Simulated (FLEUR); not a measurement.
**ZnNi: 7 runs along one coordinate**

System: ZnNi (Pm-3m, 2 atoms in the cell).
Method: Kohn-Sham DFT of a periodic cell, PBE, all-electron, spin-polarised (FLEUR MaX-R8.1 (later development tree)).

The 7 runs differ only in the geometry, by an even scaling of the cell at fixed fractional positions. The structure derives from an entry of the Crystallography Open Database.

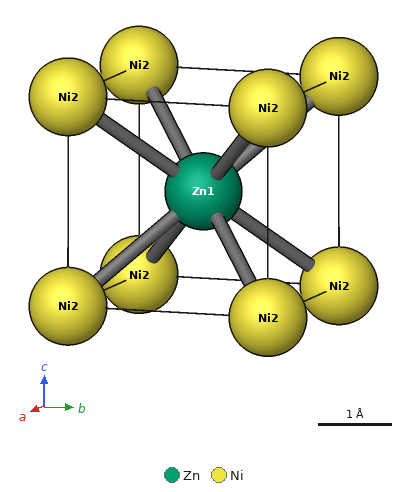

Figure 1. The structure of run 4 (ball-and-stick view of the cell of the calculation, seen slightly off an axis; atoms are numbered from 1 in the order of the input).

**Input of run 4**
```
<?xml version="1.0" encoding="UTF-8" standalone="no"?>
<fleurInput fleurInputVersion="0.39">
   <comment>
      ZnNi                                                                                                
   </comment>
   <calculationSetup>
      <cutoffs Kmax="4.02" Gmax="12.5" GmaxXC="12.5" numbands="0"/>
      <scfLoop itmax="60" minDistance="0.00001" maxIterBroyd="15" imix="Anderson" alpha="0.05" precondParam="0.0" spinf="2.0" sdNocoIR="T"/>
      <coreElectrons ctail="T" frcor="F" kcrel="0" coretail_lmax="0"/>
      <xcFunctional name="pbe" relativisticCorrections="F"/>
      <magnetism jspins="2"/>
      <soc l_soc="F" theta="0.0" phi="0.0" spav="F"/>
      <expertModes spex="0" secvar="F"/>
      <geometryOptimization l_f="T" forcealpha="1.0" forcemix="BFGS" epsdisp="0.0005" epsforce="0.0002"/>
      <ldaU l_linMix="F" mixParam="0.05" spinf="1.0"/>
   </calculationSetup>
   <cell>
      <bzIntegration valenceElectrons="38.0" mode="hist" fermiSmearingEnergy="0.00183747">
         <kPointListSelection listName="default-1"/>
         <!-- k-points included here -->
         <xi:include xmlns:xi="http://www.w3.org/2001/XInclude" href="kpts.xml"> </xi:include>
      </bzIntegration>
      <!-- symmetry operations included here -->
      <xi:include xmlns:xi="http://www.w3.org/2001/XInclude" href="sym.xml"> </xi:include>
      <bulkLattice scale="1.0">
         <bravaisMatrix>
            <row-1>    5.4958904881741795     0.0000000000000000     0.0000000000000000</row-1>
            <row-2>    0.0000000000000000     5.4958904881741795     0.0000000000000000</row-2>
            <row-3>    0.0000000000000000     0.0000000000000000     5.4958904881741795</row-3>
         </bravaisMatrix>
      </bulkLattice>
   </cell>
   <atomSpecies>
      <species name="Zinc (Zn)" element="Zn" atomicNumber="30">
         <mtSphere radius="2.14" gridPoints="727" logIncrement="0.017"/>
         <atomicCutoffs lmax="9" lnonsphr="7"/>
         <electronConfig flipSpins="F">
            <coreConfig>(1s1/2) (2s1/2) (2p1/2) (2p3/2)</coreConfig>
            <valenceConfig>(3s1/2) (3p1/2) (3p3/2) (4s1/2) (3d3/2) (3d5/2)</valenceConfig>
         </electronConfig>
         <energyParameters s="4" p="4" d="3" f="4"/>
         <lo type="SCLO" l="0" n="3" eDeriv="0"/>
         <lo type="SCLO" l="1" n="3" eDeriv="0"/>
         <lo type="SCLO" l="1" n="3" eDeriv="1"/>
         <lo type="HELO" l="2" n="4" eDeriv="0"/>
         <lo type="HELO" l="2" n="4" eDeriv="1"/>
         <lo type="SCLO" l="3" n="4" eDeriv="2"/>
      </species>
      <species name="Nickel (Ni1.000" element="Ni" atomicNumber="28">
         <mtSphere radius="2.14" gridPoints="727" logIncrement="0.017"/>
         <atomicCutoffs lmax="9" lnonsphr="7"/>
         <electronConfig flipSpins="F">
            <coreConfig>(1s1/2) (2s1/2) (2p1/2) (2p3/2)</coreConfig>
            <valenceConfig>(3s1/2) (3p1/2) (3p3/2) (4s1/2) (3d3/2) (3d5/2)</valenceConfig>
            <stateOccupation state="(3d3/2)" spinUp="1.6" spinDown="1.6"/>
            <stateOccupation state="(3d5/2)" spinUp="2.9" spinDown="1.9"/>
         </electronConfig>
         <energyParameters s="4" p="4" d="3" f="4"/>
         <lo type="SCLO" l="0" n="3" eDeriv="0"/>
         <lo type="SCLO" l="1" n="3" eDeriv="0"/>
         <lo type="SCLO" l="1" n="3" eDeriv="1"/>
         <lo type="SCLO" l="2" n="3" eDeriv="2"/>
         <lo type="SCLO" l="3" n="4" eDeriv="2"/>
      </species>
   </atomSpecies>
   <atomGroups>
      <atomGroup species="Zinc (Zn)">
         <relPos label="                   1">1.000/2.000 1.000/2.000 1.000/2.000</relPos>
         <force calculate="T" relaxXYZ="TTT"/>
      </atomGroup>
      <atomGroup species="Nickel (Ni1.000">
         <relPos label="                   2">.0000000000 .0000000000 .0000000000</relPos>
         <force calculate="T" relaxXYZ="TTT"/>
      </atomGroup>
   </atomGroups>
   <output dos="F" band="F" slice="F">
      <checks vchk="F" cdinf="F"/>
      <bandDOS minEnergy="-.5*Htr" maxEnergy="0.5*Htr" sigma="0.015" storeEVData="T"/>
      <vacuumDOS vacdos="F" integ="F" star="F" nstars="0" locx1="0.0" locy1="0.0" locx2="0.0" locy2="0.0" nstm="0" tworkf="0.0"/>
      <unfoldingBand unfoldBand="F" supercellX="1" supercellY="1" supercellZ="1"/>
      <plotting iplot="0" polar="F">
         <plot TwoD="T" vec1="  1.0  0.0  0.0" vec2="  0.0  1.0  0.0" vec3="  0.0  0.0  1.0" zero="  0.0  0.0  0.0" file="plot"/>
      </plotting>
      <chargeDensitySlicing numkpt="0" minEigenval="0.0" maxEigenval="0.0" nnne="0" pallst="F"/>
      <specialOutput eonly="F"/>
      <moessbauerParams electricFieldGradient="T" isomerShift="T" coreHyperfine="T" valenceHyperfine="T"/>
      <magneticCircularDichroism mcd="F" energyLo="-10.0" energyUp="0.0"/>
   </output>
  <!-- We include the file relax.xml here to enable relaxations (see documentation) -->
  <xi:include xmlns:xi="http://www.w3.org/2001/XInclude" href="relax.xml"> <xi:fallback/> </xi:include>
</fleurInput>
```

Command:
```bash
inpgen -f crystal.txt -profile fastHighL; fleur_MPI
```

Lattice vectors (Å) and fractional positions of run 4:
```
   2.908300    0.000000    0.000000
   0.000000    2.908300    0.000000
   0.000000    0.000000    2.908300
Zn  0.500000  0.500000  0.500000
Ni  0.000000  0.000000  0.000000
```

Run 2 has the same physical settings and fractional positions; its lattice vectors (Å) are:
```
   2.868994    0.000000    0.000000
   0.000000    2.868994    0.000000
   0.000000    0.000000    2.868994
```

**Results, with one run withheld**

| run | volume per atom (Å³) | free energy per atom, from the lowest run given (meV) |
| --- | --- | --- |
| 1 | 11.562 | 11.18 |
| 2 | 11.808 | ? |
| 3 | 12.054 | 0.00 |
| 4 | 12.300 | 1.97 |
| 5 | 12.545 | 8.68 |
| 6 | 12.791 | 17.94 |
| 7 | 13.037 | 31.44 |

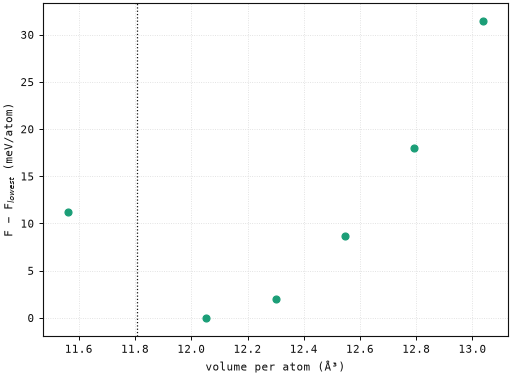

Figure 2. Free energy per atom of the runs given; the dotted line marks run 2.

What should run 2 give?

A cubic polynomial in V^(−2/3) (the Birch–Murnaghan form), fitted to the 6 runs given, misses them by at most 0.35 meV per atom. With x = V^(−2/3) − 0.18701 Å⁻², it reads F = 3.3649 − 2163.2 x + 3.439e+05 x² + 1.7655e+06 x³ (meV per atom). At run 2 it gives 2.81 meV per atom, and the run itself gives 2.47. The fit has its minimum at 12.067 Å³ per atom, where V d²F/dV² gives 154 GPa: the bulk modulus at this level, since symmetry fixes the shape and the positions.

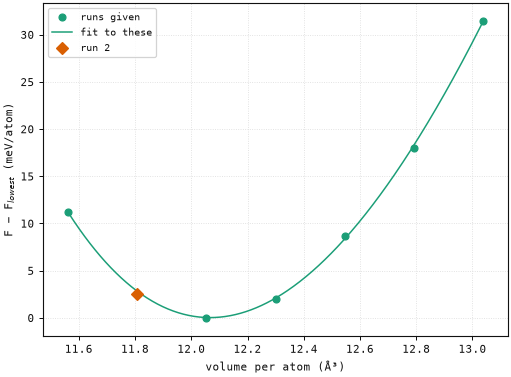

Figure 3. The fit and the withheld run.

**Output (run 2)**
```
Welcome to FLEUR        (www.flapw.de)
      MaX-Release 8.1          (www.max-centre.eu)

 ========== k-point set info ==========
 Selected k-point list: default-1
 k-point list type: mesh
 9 x 9 x 9
 Number of k points: 35

 ------------Calculation Setup---------------------------
 Number of MPI-tasks      :            1
 Number of PE/node        :            1
 Number of OMP-threads    :            1
 Most efficient MPI parallelization for:
           1           5           7          35
 Additional eigenvalue parallelization possible
 Number of basis functions:          267
 Approximate size of matrices (H+S) per k-point:         0.001 GB
 --------------------------------------------------------

 Iteration:     1   Distance:      33.91427321 me/bohr^3

 Iteration:     2   Distance:      20.78474579 me/bohr^3

 Iteration:     3   Distance:      14.24748676 me/bohr^3

 Iteration:     4   Distance:      12.14997196 me/bohr^3

 Iteration:     5   Distance:       8.44329547 me/bohr^3

 Iteration:     6   Distance:       5.43943012 me/bohr^3

 Iteration:     7   Distance:       4.33382939 me/bohr^3

 Iteration:     8   Distance:       2.47455073 me/bohr^3

 Iteration:     9   Distance:       1.46752630 me/bohr^3

 Iteration:    10   Distance:       1.58734077 me/bohr^3

 Iteration:    11   Distance:       0.65915720 me/bohr^3

 Iteration:    12   Distance:       0.63907880 me/bohr^3

 Iteration:    13   Distance:       0.37137905 me/bohr^3

 Iteration:    14   Distance:       0.40032016 me/bohr^3

 Iteration:    15   Distance:       0.26372620 me/bohr^3

 Iteration:    16   Distance:       0.26304120 me/bohr^3

 Iteration:    17   Distance:       0.25961550 me/bohr^3

 Iteration:    18   Distance:       0.17541685 me/bohr^3

 Iteration:    19   Distance:       0.08692188 me/bohr^3

 Iteration:    20   Distance:       0.15963994 me/bohr^3

 Iteration:    21   Distance:       0.18875167 me/bohr^3

 Iteration:    22   Distance:       0.22032840 me/bohr^3

 Iteration:    23   Distance:       0.04922978 me/bohr^3

 Iteration:    24   Distance:       0.02334674 me/bohr^3

 Iteration:    25   Distance:       0.02860062 me/bohr^3

 Iteration:    26   Distance:       0.02090320 me/bohr^3

 Iteration:    27   Distance:       0.01881827 me/bohr^3

 Iteration:    28   Distance:       0.01151155 me/bohr^3

 Iteration:    29   Distance:       0.01008134 me/bohr^3

 Iteration:    30   Distance:       0.01007910 me/bohr^3

 Iteration:    31   Distance:       0.01005240 me/bohr^3

 Iteration:    32   Distance:       0.00878999 me/bohr^3

 Iteration:    33   Distance:       0.00377595 me/bohr^3

 Iteration:    34   Distance:       0.00692446 me/bohr^3

 Iteration:    35   Distance:       0.00982706 me/bohr^3

 Iteration:    36   Distance:       0.00774868 me/bohr^3

 Iteration:    37   Distance:       0.00024400 me/bohr^3

 Iteration:    38   Distance:       0.00105956 me/bohr^3

 Iteration:    39   Distance:       0.00039211 me/bohr^3

 Iteration:    40   Distance:       0.00067687 me/bohr^3

 Iteration:    41   Distance:       0.00008639 me/bohr^3

 Iteration:    42   Distance:       0.00009219 me/bohr^3

 Iteration:    43   Distance:       0.00000744 me/bohr^3

 ********************************************************************
 Run finished successfully
 Stop message:
   all done
 ********************************************************************
```

Wall-clock times with 2 atoms in the input: PBE equation of state (6 runs), 75 to 80 s each; PBE single point, 2.9 min. They ran on one thread of Arm Neoverse V1. The times give a sense of scale, and aren't a controlled comparison. The hosts were shared with other jobs.
